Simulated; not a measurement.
System: HfO₂ (space group P2_1/c).

Calculation: third-order Birch-Murnaghan fit to density functional energies at scaled volumes of the given relaxed cell, shape and atoms relaxed at each volume (as far as symmetry leaves them free); energies count from the fitted minimum; plane waves with PAW datasets, Γ-centred k mesh. All runs: no spin polarisation.

```json
{"setting": "k mesh", "value": "6×6×6"}
{"setting": "occupations", "value": "Gaussian"}
{"setting": "smearing width", "value": "0.02 eV"}
```

Settings that differ: r2SCAN: wave cutoff 500 eV; PBE: wave cutoff 420 eV.

What does the calculation give for the pressure against volume, with one curve for each functional? The cases: r2SCAN; PBE.

The fitted equilibrium volumes, smallest first, are r2SCAN 11.51, PBE 11.83 Å³/atom. The fitted bulk moduli, smallest first, are PBE 179, r2SCAN 185 GPa. For r2SCAN, the pressure falls from 23.49 GPa at volume 10.151 Å³/atom to −11.04 GPa at 12.227 Å³/atom, and changes sign near 11.53 Å³/atom. For PBE, the pressure falls from 10.76 GPa at volume 11.117 Å³/atom to −9.59 GPa at 12.537 Å³/atom, and changes sign near 11.83 Å³/atom.

r2SCAN:
```tsv
volume (Å³/atom)	pressure (GPa)
10.151	23.49
10.497	16.86
10.843	10.82
11.189	5.41
11.535	-0.02
11.881	-5.92
12.227	-11.04
```

PBE:
```tsv
volume (Å³/atom)	pressure (GPa)
11.117	10.76
11.472	5.65
11.827	0.00
12.182	-5.45
12.537	-9.59
```

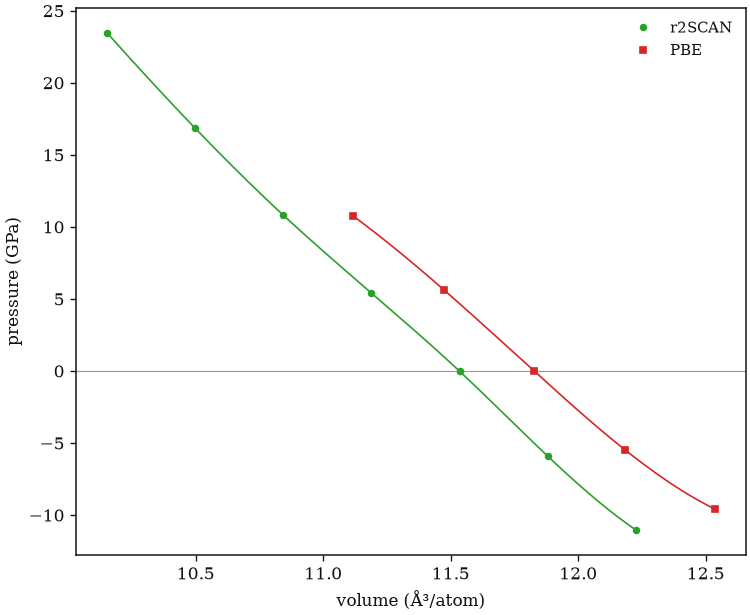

Limits of the calculation: pressure derivative unusual.

Wall time of the runs with 12 atoms in the input, where recorded: PBE fixed-volume relaxation (2 runs), 1.8 to 4.1 min each on 2 to 4 threads; PBE cell relaxation, 4.8 min on 2 threads; r2SCAN fixed-volume relaxation (5 runs), 3.1 to 7.3 min each on 2 to 4 threads; r2SCAN cell relaxation, 6.3 min on 2 threads. They ran on various AMD EPYC, Arm Neoverse and Intel Xeon processors. Each time covers all that its run computed. The hosts were shared with other jobs. The program was a development build.
